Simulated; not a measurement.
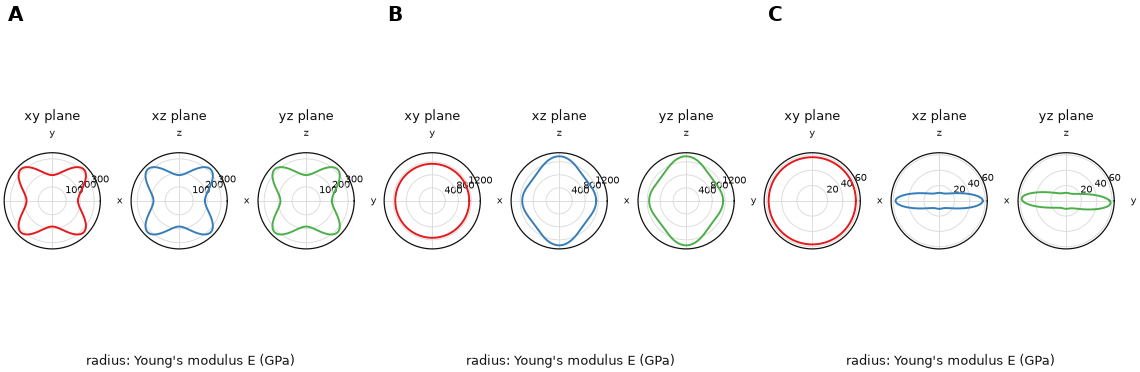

Each panel shows the Young's modulus as a function of direction in the xy, xz and yz planes for one of these solids: AlN, F-43m (No. 216), 10.4 Å³/atom; C, P6_3/mmc (No. 194), 5.7 Å³/atom; InSe, R3m (No. 160), 29.2 Å³/atom.

How it was computed, with an electronic-structure code: plane-wave DFT, no spin polarisation; elastic constants in Voigt order on the axes of the given cell. Level: LDA.

Q: Which panel belongs to which solid?

A: A is AlN (E along x, y, z: 184, 184, 184 GPa); B is C (E along x, y, z: 1140, 1140, 1370 GPa); C is InSe (E along x, y, z: 57, 57, 10.5 GPa).

For AlN, limits of the calculation: cell stressed by over 3 GPa.

For C, limits of the calculation: cell stressed by over 3 GPa; pulay correction over one gpa.

Timing: 3 timed runs behind this (LDA elastic-constant; inputs of 2 to 4 atoms) took 9.4 s to 9.8 min of wall time each, on 2 threads of Intel Xeon at 2.5 GHz (Skylake/Cascade Lake). The hosts were shared, and the program was a development build.
